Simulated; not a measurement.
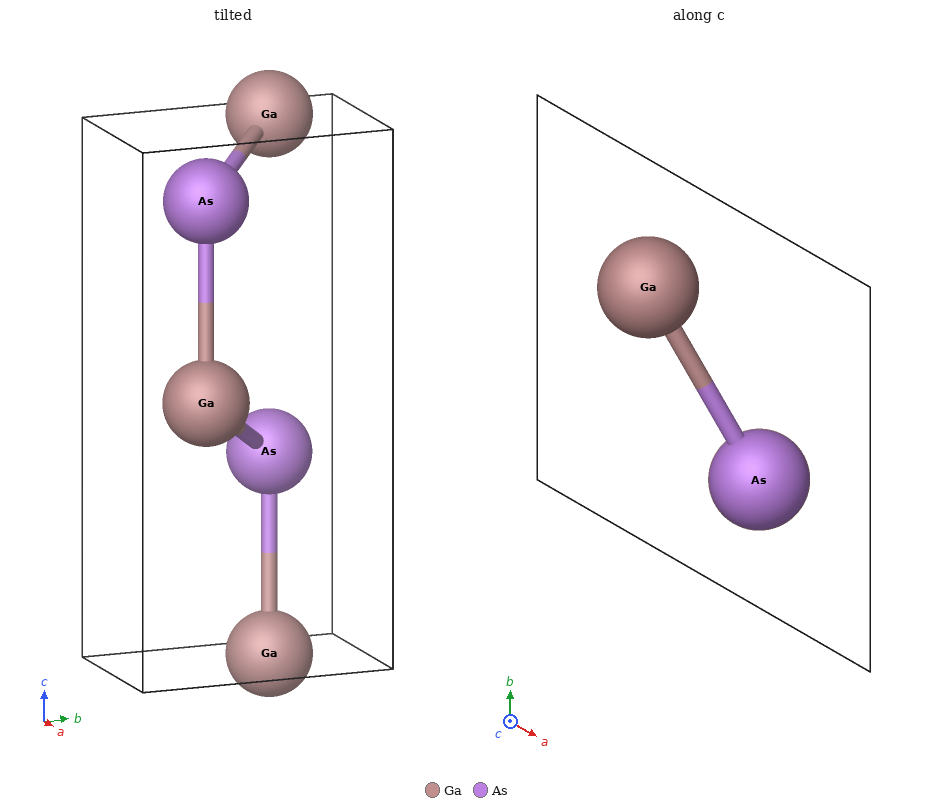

Crystal structure, ball-and-stick style, seen slightly off an axis and along the c axis. Thin lines show the conventional unit cell, with boundary atoms drawn in all their periodic places. Cell: a = 4.05 Å, b = 4.05 Å, c = 6.67 Å, α = 90.00°, β = 90.00°, γ = 120.00°.

The model was built from a structure listed in the Materials Project. Earlier steps of the study may have refined or changed the cell and positions. The program was used for an electronic-structure calculation on it.

Notes on the structure:

Answer. It has the composition GaAs. It is primitive hexagonal, space group P6_3mc (No. 186). This arrangement goes by the name wurtzite. It has 4 atoms to the cell (2 Ga, 2 As). Each Ga has four As in a tetrahedral arrangement at about 2.5 Å. Each As atom has four Ga in a tetrahedral arrangement at about 2.5 Å around it. The bonds build a three-dimensional framework.

Level of theory and settings: DFT PBE, scalar-relativistic, plane waves, PAW, a 420 eV plane-wave basis, a 12×12×6 mesh of k-points, Gaussian smearing of 0.02 eV, no spin polarisation.

Is it conducting or gapped at this level?

Answer. A semiconductor at this level, with a gap of 0.18 eV, direct.

What does a Bader analysis give?

Answer. Ga +0.68 e; As -0.68 e.

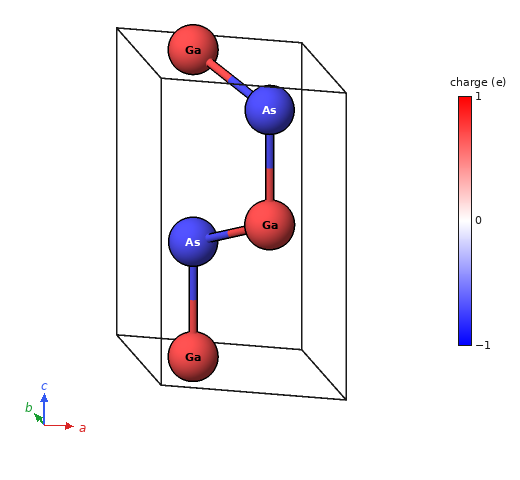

The atoms coloured by those charges. The run's cell of 4 atoms is drawn.

Are forces and stress small enough to call this relaxed?

Answer. Yes. All forces vanish to within 0.01 eV/Å. The pressure is 0.0 GPa, close to zero.

Time and hardware: a run of the PBE single point behind this (4 atoms in its input) took 2.3 min (wall time) on one thread of Arm Neoverse V1. Launch command: `dft run input.yaml --threads 1 --pin off --max-ram 2560MiB --backend cpu --events-out ev --progress --plain --runs-dir out`. The host was shared, so the time is rough. The program was a development build.
